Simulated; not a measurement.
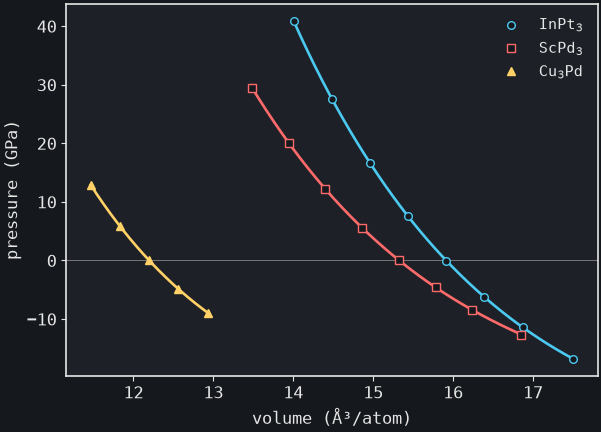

How it was computed, with an electronic-structure code: third-order Birch-Murnaghan fit to density functional energies at scaled volumes of the given relaxed cell, shape and atoms relaxed at each volume (as far as symmetry leaves them free); energies count from the fitted minimum; plane waves with PAW datasets, Γ-centred k mesh. Level: PBEsol, no spin polarisation.

| setting | value |
| --- | --- |
| wave cutoff | 420 eV |
| occupations | Gaussian |
| smearing width | 0.1 eV |

**Figure.** Pressure against volume, with one curve for each compound, for Cu₃Pd, InPt₃ and ScPd₃ (all in space group Pm-3m (No. 221)).

Settings that differ: InPt3: k mesh 10×10×10; ScPd3: k mesh 10×10×10; Cu3Pd: k mesh 12×12×12.

The fitted equilibrium volumes, smallest first, are Cu₃Pd 12.19, ScPd₃ 15.33, InPt₃ 15.91 Å³/atom. The fitted bulk moduli, smallest first, are ScPd₃ 168, Cu₃Pd 178, InPt₃ 228 GPa. For InPt₃, the pressure falls from 40.88 GPa at volume 14.005 Å³/atom to −16.82 GPa at 17.506 Å³/atom, and changes sign near 15.91 Å³/atom. For ScPd₃, the pressure falls from 29.48 GPa at volume 13.484 Å³/atom to −12.65 GPa at 16.855 Å³/atom, and changes sign near 15.33 Å³/atom. For Cu₃Pd, the pressure falls from 12.92 GPa at volume 11.463 Å³/atom to −8.90 GPa at 12.927 Å³/atom, and changes sign near 12.20 Å³/atom.

Wall times with 4 atoms in the input, where recorded: PBEsol single point (14 runs), 1.6 to 10 s each on one thread; PBEsol cell relaxation (3 runs), 7.3 s to 2.2 min each on 1 to 4 threads; PBEsol fixed-volume relaxation (4 runs), 41 to 50 s each on one thread. They ran on various AMD EPYC, Arm Neoverse and Intel Xeon processors. Each time covers all that its run computed. The hosts were shared with other jobs. The program was a development build.
